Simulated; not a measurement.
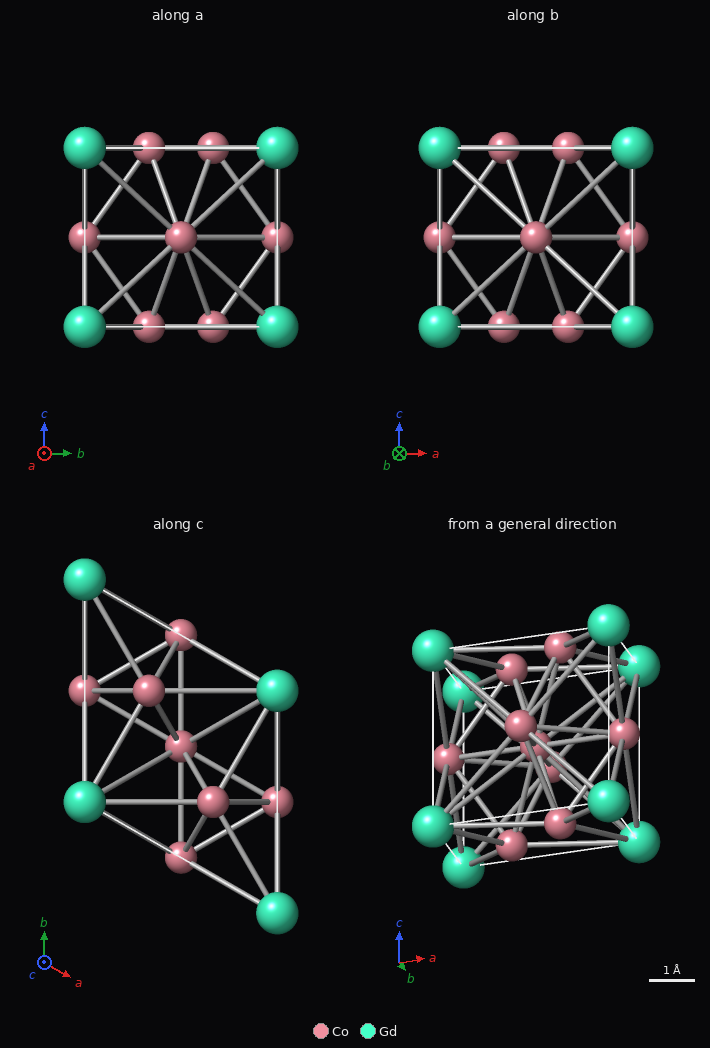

The image is a ball-and-stick drawing of a crystal, viewed along the a axis, along the b axis, along the c axis and from a general direction. The parallelepiped is the conventional unit cell.

Bonds shown: Co–Co up to 2.75 Å, Co–Gd up to 3.28 Å (cut-off distances).

**Find the formula by counting the atoms in the cell.**

GdCo5. The cell holds 1 Gd, 5 Co, counting shared atoms by their share.

**What kind of lattice is this?**

Primitive hexagonal.

**Which space group does it belong to?**

P6/mmm (No. 191), with Co on 3g, Co on 2c and Gd on 1a.

**Identify the structure type.**

CaCu₅ type.

**How do the bonded atoms link up through the crystal?**

The bonds build a three-dimensional framework.

Starting structure: a structure as deposited in the Crystallography Open Database. Earlier steps of the study may have refined or changed the cell and positions. A calculation with the program used it as input.

Time and hardware: the run behind this (6 atoms in its input) took 39 s of wall time on 4 threads of Arm Neoverse V2, with a peak memory of 0.87 GiB. The host was shared with other jobs. The program was a development build.
